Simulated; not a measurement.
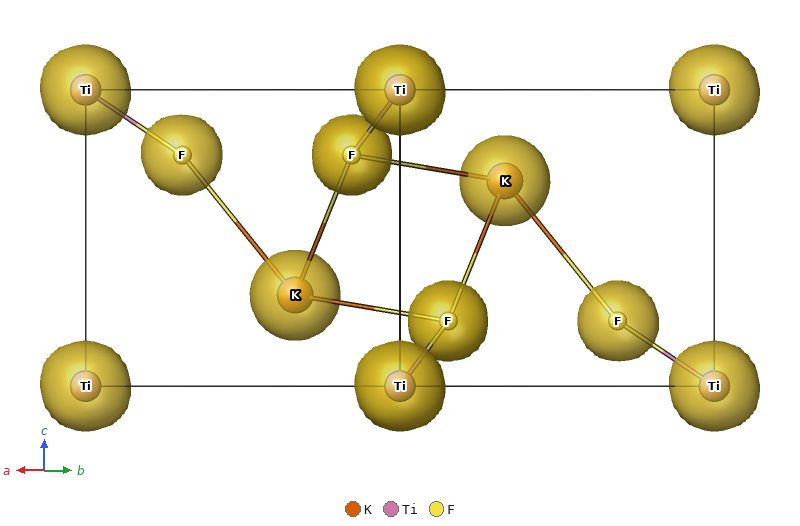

K₂TiF₆. Isosurface of the valence electron density at 1.5 e/Å³ (yellow), seen along [110]. Sticks mark near contacts.

Space group P-3m1; changed on purpose from its base cell (volume × 1.03, shape and atoms relaxed); computed without spin polarisation; Hubbard U of 4 eV on Ti d only.

Computed with DFT PBE+U, scalar-relativistic, plane waves, PAW.

How is the density connected at this value?

Answer. At this value the density breaks into separate islands; it holds about 65 % of the electrons treated as valence (semicore included). It bridges none of the near contacts. It is pinched off along the shortest Ti–F (1.90 Å), K–F (2.93 Å), K–F (2.99 Å) and K–F (3.14 Å) contacts. On the grid the lowest density along these lines, outside the cores, is 0.75 e/Å³ (Ti–F, 1.90 Å), 0.06 e/Å³ (K–F, 2.93 Å), 0.05 e/Å³ (K–F, 2.99 Å) and 0.04 e/Å³ (K–F, 3.14 Å).

The PBE+U fixed-volume relaxation behind this (9 atoms in its input) took 38 s on 2 threads of Arm Neoverse V1, with a peak memory of 0.63 GiB. The host was shared, and the program was a development build.
